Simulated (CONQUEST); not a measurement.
## Cs: density-of-states run

- system: Cs (Fm-3m, 2 atoms in the cell)
- method: Kohn-Sham DFT of a periodic cell, PBEsol, PseudoDojo NC PBEsol, no spin polarisation (CONQUEST 1.3)

The structure derives from a Materials Project entry.

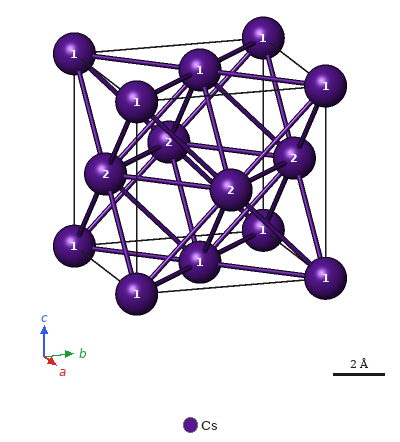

**Figure 1.** The structure (ball-and-stick view of the cell 2 times as large as that of the calculation, set on its symmetry axes, seen slightly off an axis; atoms are numbered from 1 in the order of the input).

Key numbers

| quantity | value |
| --- | --- |
| outcome | converged |
| space group (tolerance 0.01 Å) | Fm-3m (225) |
| electrons treated | 18 |
| free energy | −1271.2110 eV |
| Fermi energy of the self-consistent step | −2.705 eV |
| gap on the k-point mesh | none (metallic) |
| hardware | 1 thread of Intel Xeon (Granite Rapids), 64 GiB of memory available, shared host |
| wall time | 4.5 s |
| peak memory | 0.31 GiB |

Notes

Points of doubt noted for this run: small atomic basis.

Input file
```
IO.Title Cs
IO.Coordinates coords.dat
IO.FractionalAtomicCoords T
IO.Iprint 2
IO.Iprint_init 1
General.NumberOfSpecies 1
General.PseudopotentialType hamann
AtomMove.TypeOfRun static
AtomMove.FullStress T
Grid.GridCutoff 80
DM.SolutionMethod diagon
Diag.MPMesh T
Diag.GammaCentred T
Diag.MPMeshX 3
Diag.MPMeshY 3
Diag.MPMeshZ 2
Diag.kT 0.00367493
minE.SCTolerance 1e-6
SC.MaxIters 100
IO.AtomChargeOutput T
IO.writeDOS T
IO.write_proj_DOS T
%block ChemicalSpeciesLabel
1 132.910 Cs
%endblock
```

Launched with:
```bash
Conquest, then PostProcessCQ with the Process lines added to Conquest_input
```

Log
```
Simulation cell dimensions:    10.5518 a0 x    10.5518 a0 x    14.9225 a0

      Atomic coordinates (a0)
         Atom         X         Y         Z  Species
            1    0.0000    0.0000    0.0000        1
            2    5.2759    5.2759    7.4613        1

         Monkhorst-Pack mesh:   3 x   3 x   2 gamma-centred
        This calculation includes non-local pseudopotentials,
         with a maximum core radius of     12.36898661

    Job title: Cs
    Job to be run: static calculation

    Ground state search:
      Support functions represented with PAO basis
      1:1 PAO to SF mapping
      Non-spin-polarised electrons
      Solving for the K matrix using diagonalisation
      Using Fermi-Dirac smearing

    Integration grid size:     48 x   48 x   64

    Integration grid spacing:  0.220 a0 x 0.220 a0 x 0.233 a0

    Number of species:  1
    --------------------------------------------------------
    |   #  mass (au)  Charge (e)  SF Rad (a0)  NSF  Label  |
    --------------------------------------------------------
    |   1    132.910       9.000       12.824    6  Cs     |
    --------------------------------------------------------
          SCF tolerance:                 0.00000100
          SCF iterations:               100

    LibXC version:  6. 2. 2
    Using the GGA functional Perdew, Burke & Ernzerhof SOL
    Using the GGA functional Perdew, Burke & Ernzerhof SOL

           radial cut-off to be used is taken to be max PAO cut-off radius for this species:   12.368987

           greatest ang. mom. for making density from PAOs:  1
    Minimum blocs/proc is     2304. Maximum blocs/proc is     2304
    set_atom_dens: In set_atomic_density, electrons :      18.000000000000
 matrix_size & matrix_size_padH =           12          12

    Screened ion int: energy:     -32.403364246950 Ha

    new_SC_potl: Starting.  Tolerance:  0.10000E-05

    PulayMixSC: Starting Pulay mixing, A_up =  0.500 A_dn =  0.500
    PulayMixSC: Spin non-polarised calculation.
          Harris-Foulkes Energy            :       -46.714929251835358 Ha
          GroundState Energy (E-(1/2)TS)   :       -46.715644416905732 Ha
          Free Energy (E-TS)               :       -46.716359581976107 Ha
          DFT Total Energy                 :       -46.714693094776493 Ha
          Total number of electrons        :        18.000000000000199
    PulayMixSC: Pulay iteration     1 residual:              0.27773E-03
          Harris-Foulkes Energy            :       -46.714758291012956 Ha
          GroundState Energy (E-(1/2)TS)   :       -46.715473655896425 Ha
          Free Energy (E-TS)               :       -46.716189020779900 Ha
          DFT Total Energy                 :       -46.714708737300228 Ha
          Total number of electrons        :        18.000075760730162
    PulayMixSC: Pulay iteration     2 residual:              0.12687E-03
          Harris-Foulkes Energy            :       -46.714712727804496 Ha
          GroundState Energy (E-(1/2)TS)   :       -46.715428278494436 Ha
          Free Energy (E-TS)               :       -46.716143829184382 Ha
          DFT Total Energy                 :       -46.714712730865884 Ha
          Total number of electrons        :        18.000143386825652
    PulayMixSC: Pulay iteration     3 residual:              0.90314E-05
          Harris-Foulkes Energy            :       -46.714712490391832 Ha
          GroundState Energy (E-(1/2)TS)   :       -46.715428043372349 Ha
          Free Energy (E-TS)               :       -46.716143596352872 Ha
          DFT Total Energy                 :       -46.714712490409596 Ha
          Total number of electrons        :        18.000151020468387
    PulayMixSC: Pulay iteration     4 residual:              0.92910E-07
    PulayMixSC: Reached SCF tolerance of  0.92910E-07 after      4 iterations
      | Number of electrons      =        18.000151
      |* band energy as 2Tr[K.H] =        -9.989692933657915 Ha
      |  screened ion-ion energy =       -32.403364246950488 Ha
      |  Ha correction           =         0.119067518312695 Ha
      |  XC correction           =        -4.440722947715083 Ha
      | GS Energy as E-(1/2)TS   =       -46.715428043372349 Ha
      | Free Energy as E-TS      =       -46.716143596352872 Ha
      |* Harris-Foulkes energy   =       -46.714712490391832 Ha
      |* DFT total energy        =       -46.714712490409596 Ha
      |  estimated accuracy      =         0.000000000017764 Ha
    get_E_and_F: Change in energy during last step of electronic optimisation:  0.23741E-06

    BIBLIOGRAPHY: Please consider citing the following references in the conquest.bib file

    CONQUEST:         Bowler2002pt, Miyazaki2004, Nakata2020
    Basis:            Bowler2019
    DM:               Bowler:2006xr
    Pseudopotentials: Hamann2013, Bowler2019
    XC references from LibXC:
```

File PostProcessCQ.log
```
CONQUEST charge density conversion and STM image simulation

D. R. Bowler (UCL) and A. Nakata (NIMS)

  Creating projected density of states (pDOS); also generating DOS

  Calculating density of states (DOS)
    Reading k-points from eigenvalues file, not setting from input file
    Fermi level:     -0.09942 Ha   (=    -2.705 eV)
  Reading bands between   -0.100E+13Ha and    0.100E+13Ha
  Bands     1 to    12 were written out by CONQUEST
  DOS lower limit set by user:     -0.69940 Ha
  DOS upper limit set by user:      0.30060 Ha
  Sigma set by user:     0.003000 Ha
  Dividing DOS into   301 bins of width     0.003413 Ha
 iDOS_low is    2.0000000008000005
  DOS between      -0.711 Ha and Ef integrates to       14.000 electrons
  DOS between      -0.711 Ha and       0.313 Ha integrates to       16.000 electrons

  Calculating projected density of states (DOS)
    Resolving in l
    Producing pDOS for all atoms in cell
  Opening block file: hilbert_make_blk.dat
  Original run on        1 processors
  Results of integrating pDOS between      -0.711 and       0.313 Ha (electrons per atom).
       Atom       Total        l=0        l=1        l=2
          1       7.000      1.008      5.992
          2       7.000      1.008      5.992
  Integrated pDOS:      14.000 electrons
```

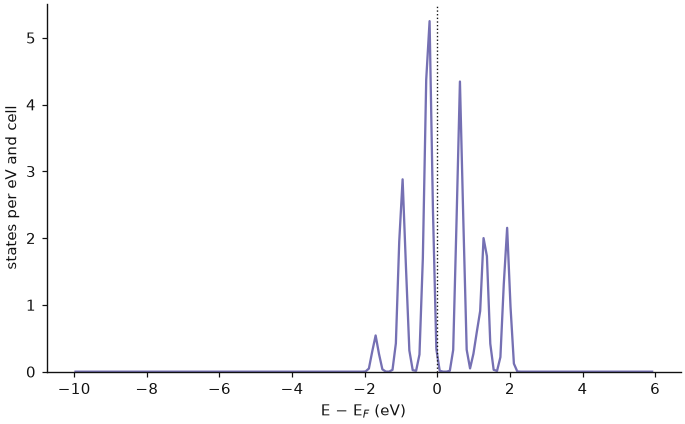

**Figure 2.** Density of states from the levels on the mesh of the run, whose fine structure reflects that mesh, with energies from the Fermi level of the run. At the top of the window the curve may fall because the computed bands end.
